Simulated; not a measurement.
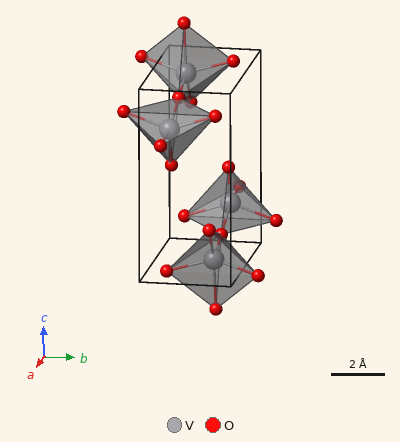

Figure 1. The structure (polyhedral view of the cell of the calculation, seen slightly off an axis; polyhedra are completed across the faces of the cell). An atom can appear more than once, as a periodic image.

**Band-structure calculation of V2O5**

V2O5 (P2₁/m, 14 atoms in the cell), computed with DFT PBEsol, scalar-relativistic, plane waves, PAW, no spin polarisation.

The structure derives from a Materials Project entry.

## What the program printed
```
scf.n_extra_bands = 35 over 56 filled bands (N_el = 112.0): the run solves 91 bands
Engine: dft, x86_64-unknown-linux-gnu
Pseudopotentials: kind: paw
Pseudopotential: V, paw, valence charge 13, recommended cutoff 420 eV (normal), V.paw
Pseudopotential: O, paw, valence charge 6, recommended cutoff 420 eV (normal), O.paw
Functional definition: PBEsol
  exchange = pbesol_x
  correlation = pbesol_c
Crystal: 14 atoms, lattice volume = 169.234 Å³
Basis set: ecut = 420 eV, 3287 PW (Γ), exchange–correlation on 90×48×108 points (8 copies of the dense FFT grid, shifted against one another)
Bands: 91, of which v1, the nominal top of the filled ones, is band 56 counted from 1 (55 counted from 0)
Symmetry: 4 space group operations
Space group: P21/m (ITA 11), of the structure as read, at distance tolerance 5.5e-5 Å
k-points: 70 of 192
Non-local potential: V, projectors of the file, l = 0: 3, l = 1: 2, l = 2: 3, l = 3: 1
Non-local potential: O, projectors of the file, l = 0: 2, l = 1: 2, l = 2: 1
PAW form: soft (Blöchl's): semilocal exchange-correlation on the pseudo side does not see the compensation charge
PAW frozen core: V, regenerated for the run's functional, and the local potential with it (the file was generated under x = pbe(κ = 0.804, μ = 0.2195149727645171), c = pbe(β = 0.06672455060314922))
PAW frozen core: O, regenerated for the run's functional, and the local potential with it (the file was generated under x = pbe(κ = 0.804, μ = 0.2195149727645171), c = pbe(β = 0.06672455060314922))
PAW one-centre angular grid: V, 590 points (default); XC on 64 Gauss nodes
PAW one-centre angular grid: O, 110 points (default); XC on 64 Gauss nodes
Initial density: superposition of atomic densities (neutral atoms: chi_scale 0, normalization atom), corrected by the library's trained network
Initial wavefunctions: pseudopotential atomic-orbital guess
Functional: x = pbesol(κ = 0.804, μ = 0.12345679012345678), c = pbesol(β = 0.046)
SCF iter   1: F=—  HF=-17156.500464 eV  |F-HF|=—  |Δ(HF+E_count)|=         —  Δρ=2.09e-2  dr2=6.55e-1  ethr=1.77e-3  ⟨swp⟩=5.5  Hψ=22479  notcnv=0  defer=1334
preconditioner: auto → Resta (q_TF=auto, 2.547 Å⁻¹)  ε∞=4.1  [insulator: Δε(μ)=1.403 eV  Ē_g=14.414 eV  σ=0.020 eV  W_gap=1.00  n_scr=44 (ndim 8)  ℏωp=25.5 eV  f_vac=0.178  D(μ)=0.00/eV (n_scr^D=0)  ε∞_Penn≈4.1]
SCF iter   2: F=—  HF=-17156.495967 eV  |F-HF|=—  |Δ(HF+E_count)|=   4.50e-3  Δρ=2.22e-2  dr2=8.97e-1  ethr=5.85e-4  ⟨swp⟩=2.8  Hψ=10236  notcnv=0  defer=2027
SCF iter   3: F=—  HF=-17156.391099 eV  |F-HF|=—  |Δ(HF+E_count)|=   1.05e-1  Δρ=5.10e-3  dr2=2.97e-2  ethr=5.85e-4  ⟨swp⟩=2.6  Hψ=6924  notcnv=0  defer=2027
SCF iter   4: F=—  HF=-17156.386924 eV  |F-HF|=—  |Δ(HF+E_count)|=   4.18e-3  Δρ=2.47e-3  dr2=1.08e-2  ethr=2.65e-5  ⟨swp⟩=2.0  Hψ=7006  notcnv=0  defer=2027
SCF iter   5: F=—  HF=-17156.386015 eV  |F-HF|=—  |Δ(HF+E_count)|=   9.09e-4  Δρ=1.14e-3  dr2=2.09e-3  ethr=9.62e-6  ⟨swp⟩=2.1  Hψ=6746  notcnv=0  defer=2027
SCF iter   6: F=—  HF=-17156.385925 eV  |F-HF|=—  |Δ(HF+E_count)|=   9.03e-5  Δρ=5.90e-4  dr2=3.95e-4  ethr=1.86e-6  ⟨swp⟩=2.0  Hψ=6794  notcnv=0  defer=2027
SCF iter   7: F=—  HF=-17156.385978 eV  |F-HF|=—  |Δ(HF+E_count)|=   5.33e-5  Δρ=2.18e-4  dr2=6.68e-5  ethr=3.53e-7  ⟨swp⟩=2.2  Hψ=6279  notcnv=0  defer=2027
SCF iter   8: F=—  HF=-17156.385759 eV  |F-HF|=—  |Δ(HF+E_count)|=   2.19e-4  Δρ=9.01e-5  dr2=1.10e-5  ethr=5.96e-8  ⟨swp⟩=2.2  Hψ=8623  notcnv=0  defer=2027
SCF iter   9: F=—  HF=-17156.385770 eV  |F-HF|=—  |Δ(HF+E_count)|=   1.13e-5  Δρ=5.79e-5  dr2=7.20e-6  ethr=9.85e-9  ⟨swp⟩=2.0  Hψ=6917  notcnv=0  defer=2027
SCF iter  10: F=—  HF=-17156.385770 eV  |F-HF|=—  |Δ(HF+E_count)|=   3.29e-7  Δρ=2.59e-5  dr2=1.05e-6  ethr=6.43e-9  ⟨swp⟩=2.0  Hψ=6489  notcnv=0  defer=2027
SCF iter  11: F=—  HF=-17156.385771 eV  |F-HF|=—  |Δ(HF+E_count)|=   8.91e-7  Δρ=1.66e-5  dr2=5.41e-7  ethr=9.37e-10  ⟨swp⟩=2.0  Hψ=6813  notcnv=0  defer=2027
SCF iter  12: F=-17156.385771 eV  HF=-17156.385771 eV  |F-HF|=9.05e-8  |Δ(HF+E_count)|=   4.82e-8  Δρ=7.10e-6  dr2=7.33e-8  ethr=8.93e-11  ⟨swp⟩=11.3  Hψ=34270  notcnv=0
SCF 1 converged in 12 iterations: F = -17156.385771 eV  dr2 = 7.33e-8
  greatest PAW one-centre occupation: 1.000 electrons in one spin orbital (limit 2), on the V atom at site 3 (counted from 0), in its partial waves of l = 0
```

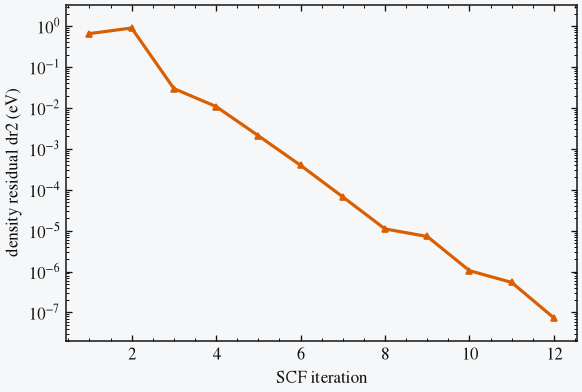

Figure 2. Convergence of the self-consistent field: density residual dr2 against the SCF iteration. The residual falls almost steadily, with no more than small rises.

```
NSCF: frozen V_eff on 101 k-points
NSCF: frozen V_eff on 196 k-points
SCF converged after 12 iterations
Free energy (F): -17156.385771 eV
Harris-Foulkes:  -17156.385771 eV  (|F-HF|=9.05e-8)
Internal energy: -17156.385771 eV  (E = F + TS)
E sigma→0 (E₀):  -17156.385771 eV
Fermi energy:    5.568920 eV
--- Per-component energies (eV) ---
  E_band       = -1356.303316
  E_kinetic    = 3082.319828
  E_local      = -11946.433276  (includes V_loc(G=0)·N_el)
  E_nonlocal   = 283.580968
  E_hartree    = 4966.469504
  E_xc         = -1240.915025
  E_vxc        = -1586.605102  (∫ρ·V_xc dr)
  E_paw        = -5853.297152  (= ΣΔE_a)
  E_vpaw       = -1122.128687  (= ΣTr[D̂ρ^β])
  E_aug_tail   = 0.025010  (compensation charges beyond the density's cutoff)
  E_ewald      = -6449.087223
  E_core_change = 0.951595  (= ΣΔE_core)
  E_smearing   = -0.000000  (= −TS)
  E_closure    = -0.000000  (closes the sum)
  Σ components = -17156.385771   (vs F -17156.385771, Δ=0.00e0)
--- Forces (eV/Å), atoms counted from 1 ---
  atom   1  V      0.00033663    -0.00000000     0.00060084
  atom   2  V     -0.00033663     0.00000000    -0.00060084
  atom   3  V      0.00039339     0.00000000     0.00117972
  atom   4  V     -0.00039339     0.00000000    -0.00117972
  atom   5  O      0.00014716     0.00000000    -0.00006560
  atom   6  O     -0.00014716    -0.00000000     0.00006560
  atom   7  O     -0.00041912     0.00000000    -0.00072271
  atom   8  O      0.00041912    -0.00000000     0.00072271
  atom   9  O      0.00042546    -0.00000000     0.00000454
  atom  10  O     -0.00042546     0.00000000    -0.00000454
  atom  11  O     -0.00010045    -0.00000000     0.00014292
  atom  12  O      0.00007073    -0.00000000     0.00046892
  atom  13  O     -0.00007073     0.00000000    -0.00046892
  atom  14  O      0.00010045     0.00000000    -0.00014292
  max |Σ_I F_I| component: 5.42e-20 eV/Å
--- Stress (GPa, compression-positive) ---
       -0.008534       0.000000       0.007865
        0.000000      -0.003104       0.000000
        0.007866       0.000000       0.047780
  P = ⅓ Tr σ = 0.0120 GPa (0.120 kbar)
--- Band table (eV; the first three rows and the last of 70) ---
  k-point 0: bands = ["-59.0925", "-59.0875", "-58.8259", "-58.8257", "-33.2642", "-33.2164", "-33.0966", "-33.0735", "-33.0117", "-33.0074", "-32.9910", "-32.9888", "-32.7809", "-32.7784", "-32.7499", "-32.7493", "-13.1554", "-12.3261", "-11.8137", "-11.7874", "-11.5114", "-11.4480", "-11.3303", "-11.2825", "-10.8431", "-10.6644", "-0.2932", "0.1223", "0.1332", "0.2901", "0.5328", "0.7016", "1.1834", "1.4035", "1.4506", "1.4610", "1.7880", "1.9512", "2.2828", "2.3675", "2.6077", "2.7045", "2.7438", "2.9521", "2.9802", "3.1020", "3.3442", "3.4076", "3.5067", "3.5993", "3.8851", "3.9468", "4.0081", "4.3353", "4.4884", "4.5552", "6.3269", "6.4488", "8.0578", "8.1400", "8.1402", "8.3483", "8.5307", "8.7557", "8.9288", "9.0645", "9.4258", "9.5027", "9.7718", "9.8030", "9.8501", "10.0815", "10.6944", "11.1913", "11.2454", "11.7543", "12.8131", "15.7958", "15.8067", "16.8284", "17.1526", "18.0674", "18.5435", "19.1379", "19.4402", "20.7183", "20.9875", "21.0772", "21.6955", "21.7788", "22.2680"]
  k-point 1: bands = ["-59.0925", "-59.0875", "-58.8259", "-58.8257", "-33.2642", "-33.2164", "-33.0965", "-33.0735", "-33.0116", "-33.0074", "-32.9910", "-32.9889", "-32.7810", "-32.7783", "-32.7499", "-32.7493", "-13.1491", "-12.3341", "-11.8207", "-11.7810", "-11.5165", "-11.4498", "-11.3241", "-11.2867", "-10.8324", "-10.6682", "-0.2871", "0.0642", "0.1343", "0.3565", "0.5303", "0.7038", "1.1750", "1.3690", "1.4617", "1.4782", "1.8037", "1.9983", "2.3049", "2.3536", "2.6128", "2.6930", "2.7122", "2.9673", "3.0691", "3.0815", "3.2150", "3.3629", "3.5630", "3.6024", "3.8680", "3.8933", "4.0355", "4.3793", "4.4675", "4.5303", "6.3266", "6.4517", "8.0484", "8.1263", "8.1477", "8.3728", "8.5577", "8.7543", "8.9285", "9.0653", "9.3631", "9.5422", "9.7830", "9.7921", "9.8708", "10.0749", "10.6988", "11.1899", "11.3141", "11.6958", "13.0917", "14.8564", "16.4177", "16.8502", "17.2904", "17.8332", "18.4341", "19.4964", "19.6282", "20.2459", "20.8879", "21.0052", "21.5674", "22.1526", "22.2742"]
  k-point 2: bands = ["-59.0925", "-59.0875", "-58.8259", "-58.8257", "-33.2642", "-33.2164", "-33.0965", "-33.0734", "-33.0115", "-33.0074", "-32.9910", "-32.9891", "-32.7810", "-32.7783", "-32.7500", "-32.7493", "-13.1427", "-12.3423", "-11.8253", "-11.7767", "-11.5213", "-11.4519", "-11.3154", "-11.2938", "-10.8210", "-10.6727", "-0.2804", "0.0245", "0.1353", "0.4044", "0.5270", "0.7061", "1.1840", "1.3077", "1.4624", "1.5754", "1.6887", "2.1809", "2.2836", "2.3398", "2.6203", "2.6718", "2.7024", "2.9820", "3.0697", "3.0699", "3.1967", "3.2663", "3.5465", "3.6687", "3.8436", "3.8589", "4.0562", "4.4308", "4.4543", "4.4814", "6.3264", "6.4547", "8.0429", "8.1191", "8.1487", "8.3873", "8.5913", "8.7519", "8.9281", "9.0662", "9.3162", "9.5683", "9.7700", "9.8117", "9.8847", "10.0672", "10.6992", "11.1968", "11.5015", "11.5080", "13.7718", "13.9377", "16.6727", "16.8939", "17.4303", "17.4384", "18.6013", "19.6130", "19.8540", "19.9972", "20.7860", "20.8090", "21.4498", "22.2806", "22.3862"]
  k-point 69: bands = ["-59.0877", "-59.0877", "-58.8235", "-58.8235", "-33.2363", "-33.2363", "-33.0751", "-33.0751", "-33.0726", "-33.0726", "-32.9976", "-32.9976", "-32.8137", "-32.8137", "-32.7787", "-32.7787", "-11.8818", "-11.8818", "-11.5724", "-11.5724", "-11.4548", "-11.4548", "-11.3080", "-11.3080", "-10.7105", "-10.7105", "-0.1354", "-0.1354", "0.1448", "0.1448", "0.3901", "0.3901", "0.7185", "0.7185", "1.2582", "1.2582", "1.5426", "1.5426", "1.5894", "1.5894", "2.1615", "2.1615", "2.3480", "2.3480", "2.9016", "2.9016", "3.3230", "3.3230", "3.6208", "3.6208", "3.9270", "3.9270", "3.9827", "3.9827", "4.8115", "4.8115", "7.4497", "7.4497", "7.8223", "7.8223", "8.1512", "8.1512", "8.3281", "8.3281", "8.5226", "8.5226", "8.7658", "8.7658", "9.5995", "9.5995", "10.5990", "10.5990", "10.7892", "10.7892", "11.9460", "11.9460", "16.6256", "16.6256", "16.9902", "16.9902", "17.4665", "17.4665", "18.5332", "18.5332", "19.5658", "19.5658", "20.5978", "20.5978", "21.2587", "21.2587", "21.7327"]
--- Löwdin populations: 14 sites ---
  site symbol       q [e]
     0      V     11.6466
     1      V     11.6466
     2      V     11.6424
     3      V     11.6424
     4      O      6.6353
     5      O      6.6353
     6      O      6.4784
     7      O      6.4784
     8      O      6.4490
     9      O      6.4490
    10      O      6.6810
    11      O      6.2698
    12      O      6.2698
    13      O      6.6810
  spilling = 0.003528 (of n_electrons = 112.000000)
```

## File populations.tsv
```
# site	symbol	l	j	q
# orbitals = lowdin
# n_electrons = 112.000000
# spilling = 0.003528
0	V	0_3S	-	1.988503
0	V	0_4S	-	0.373810
0	V	1_3P	-	5.971383
0	V	2_3D	-	3.312881
1	V	0_3S	-	1.988503
1	V	0_4S	-	0.373810
1	V	1_3P	-	5.971383
1	V	2_3D	-	3.312881
2	V	0_3S	-	1.987677
2	V	0_4S	-	0.378579
2	V	1_3P	-	5.973578
2	V	2_3D	-	3.302600
3	V	0_3S	-	1.987677
3	V	0_4S	-	0.378579
3	V	1_3P	-	5.973578
3	V	2_3D	-	3.302600
4	O	0_2S	-	1.777200
4	O	1_2P	-	4.858128
5	O	0_2S	-	1.777200
5	O	1_2P	-	4.858128
6	O	0_2S	-	1.795723
6	O	1_2P	-	4.682668
7	O	0_2S	-	1.795723
7	O	1_2P	-	4.682668
8	O	0_2S	-	1.782829
8	O	1_2P	-	4.666137
9	O	0_2S	-	1.782829
9	O	1_2P	-	4.666137
10	O	0_2S	-	1.771336
10	O	1_2P	-	4.909623
11	O	0_2S	-	1.852447
11	O	1_2P	-	4.417353
12	O	0_2S	-	1.852447
12	O	1_2P	-	4.417353
13	O	0_2S	-	1.771336
13	O	1_2P	-	4.909623
```

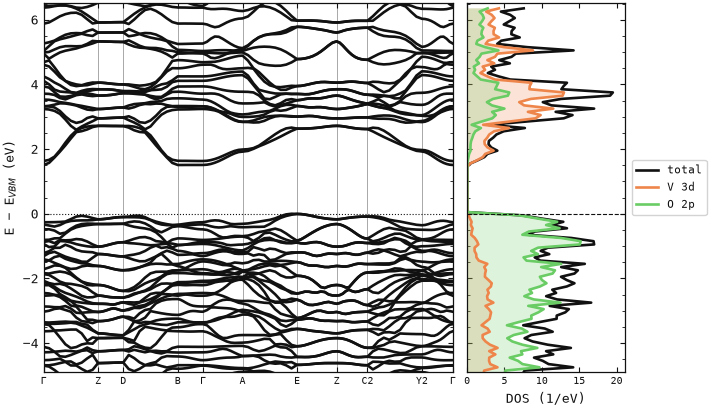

Figure 3. Band structure along Γ–Z–D–B–Γ–A–E–Z–C2–Y2–Γ and density of states (projected on Löwdin-orthogonalised atomic shells), with energies from the valence-band top. There is a gap of 1.51 eV on this path, indirect, from E to B.

This output came from the following input.

## The input
```yaml
crystal:
  lattice:
    - [6.2487707027, 0.0, 0.0554611086]
    - [0.0, 3.5405346806, 0.0]
    - [0.0464673511, 0.0, 7.6497665553]
  atoms:
    - { symbol: V, position: [0.7460798725, 0.25, 0.7405770132] }
    - { symbol: V, position: [0.2539201275, 0.75, 0.2594229868] }
    - { symbol: V, position: [0.1953112478, 0.25, 0.9080897548] }
    - { symbol: V, position: [0.8046887522, 0.75, 0.0919102452] }
    - { symbol: O, position: [0.7429727932, 0.75, 0.8198146283] }
    - { symbol: O, position: [0.2570272068, 0.25, 0.1801853717] }
    - { symbol: O, position: [0.0427616935, 0.25, 0.7225675856] }
    - { symbol: O, position: [0.9572383065, 0.75, 0.2774324144] }
    - { symbol: O, position: [0.4425476185, 0.25, 0.8355957751] }
    - { symbol: O, position: [0.5574523815, 0.75, 0.1644042249] }
    - { symbol: O, position: [0.1452106331, 0.75, 0.969583697] }
    - { symbol: O, position: [0.6871934237, 0.25, 0.5425114365] }
    - { symbol: O, position: [0.3128065763, 0.75, 0.4574885635] }
    - { symbol: O, position: [0.8547893669, 0.25, 0.030416303] }
basis:
  ecutwfc: 420
kpoints:
  mp_grid: { grid: [6, 8, 4] }
  band_path:
    path:
      - [0.0, 0.0, 0.0]
      - [0.0, -0.5, 0.0]
      - [0.0, -0.5, -0.5]
      - [0.0, 0.0, -0.5]
      - [0.0, 0.0, 0.0]
      - [-0.5, 0.0, -0.5]
      - [-0.5, -0.5, -0.5]
      - [0.0, -0.5, 0.0]
      - [-0.5, -0.5, 0.0]
      - [-0.5, 0.0, 0.0]
      - [0.0, 0.0, 0.0]
    npoints: 10
hamiltonian:
  xc: pbesol
scf:
  occupations: { method: gaussian, width: 0.02 }
  n_extra_bands: 35
output:
  forces: true
  stress: true
  eigenvalues: true
  populations: true
  dos: { projected: true, de: 0.02, nscf_kmesh: { grid: [9, 12, 6] } }
  bader: false
```

Launched with:
```bash
dft run input.yaml --threads 8 --pin off --max-ram 22528MiB --backend cpu --events-out ev --progress --plain --runs-dir out
```

## Results in brief

```tsv
quantity	value
outcome	converged
space group (tolerance 0.01 Å)	P2₁/m (11)
electrons treated	112
free energy	−17156.3858 eV
Fermi energy	5.569 eV
gap on the k-point mesh	1.51 eV
gap on the band path	1.51 eV
pressure	0.01 GPa
largest force (length of the vector)	0.001 eV/Å
hardware	8 threads of AMD EPYC (Zen 3), 189 GiB of memory available, shared host
wall time	76 s (CPU time 9.6 min)
peak memory	2.2 GiB
```
